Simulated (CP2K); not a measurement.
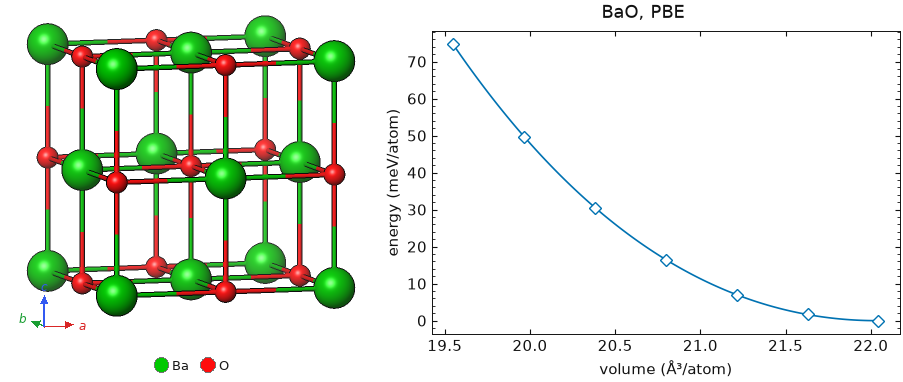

The figure shows the energy against volume for BaO, space group Fm-3m (No. 225). The conventional cell is drawn beside the plot.

Cell as given: a = 3.889 Å, b = 3.889 Å, c = 3.889 Å, α = 60.00°, β = 60.00°, γ = 60.00°; 2 atoms.

Calculation (CP2K 2026.2): DFT in Gaussian orbitals with a plane-wave density, no spin polarisation; energies at scaled volumes of the given cell, shape and fractions fixed, counted from the fit's minimum, third-order Birch-Murnaghan fit. Level: PBE.

- k mesh: 8×8×8
- occupations: Fermi–Dirac
- smearing width: 0.05 eV
- potentials: GTH PBE with UZH TZVP basis
- density cutoff: 8163 eV
- program settings: ngrids 5, basis sets Ba TZVP-MOLOPT-PBE-GTH-q10, basis sets O TZVP-MOLOPT-PBE-GTH-q6, cutoff ry 600 Ry, rel cutoff ry 60 Ry

Q: Give the fitted equation-of-state parameters.

A: A third-order Birch–Murnaghan fit gives V0 = 22.04 Å³/atom, B0 = 68.1 GPa and B′ = 4.6.

Limits of the calculation: the fit and the printed pressures don't fully agree, or the minimum lies near the end of the range.

The computed values:

```tsv
volume (Å³/atom)	energy (meV/atom)
19.55	74.61
19.96	49.74
20.38	30.56
20.80	16.49
21.21	7.01
21.63	1.66
22.04	0.00
```

Timing: the PBE equation of state behind this (2 atoms in its input) took 22 min (wall time) on one thread of Arm Neoverse N1. The host was shared with other jobs, which can slow a run.
